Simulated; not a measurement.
Cell and atoms:

```xyz
5
Lattice="4.8814 0.0000 0.0000 -2.4407 4.2274 0.0000 0.0000 0.0000 4.9348" Properties=species:S:1:pos:R:3 pbc="T T T"
K     0.0000    2.8183    1.3731
K     2.4407    1.4091    3.5618
Pt    0.0000    0.0000    0.0000
C     0.0000    0.0000    1.8648
C     0.0000    0.0000    3.0700
```

Summarise the structure in words.

Its composition is K2PtC2. The structure has P-3m1 (No. 164) symmetry and a primitive hexagonal lattice. The cell comprises 1 formula unit: 2 K, 1 Pt, 2 C. Each Pt has two C in a linear arrangement at 1.86 Å. The C atoms are each bonded to six K, one Pt and one C in a distorted cubic arrangement (2.86 to 3.29 Å to K, 1.86 Å to Pt, 1.21 Å to C). The bonds build a three-dimensional framework.

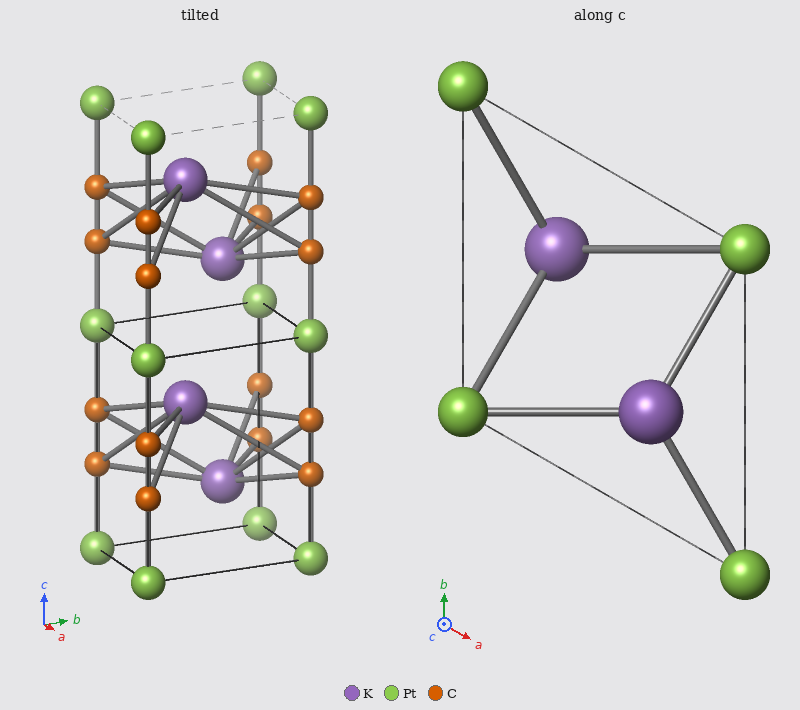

This ball-and-stick model is shown slightly off an axis and along the c axis. Shown are 1×1×2 repeats of the conventional unit cell, one of them outlined in solid lines.

It derives from a structure listed in the Materials Project. The cell was then strained or its atoms displaced on purpose. It was run through an electronic-structure code as a DFT input.

At this level of theory the cell isn't at rest (compressed, at 15 GPa and force components up to 3.1 eV/Å), so its distances can differ from those at equilibrium, the more so the softer the solid.

Time and hardware: the PBE single point behind this (5 atoms in its input) took 4.6 s of wall time on one thread (processor not recorded). The program was a development build.
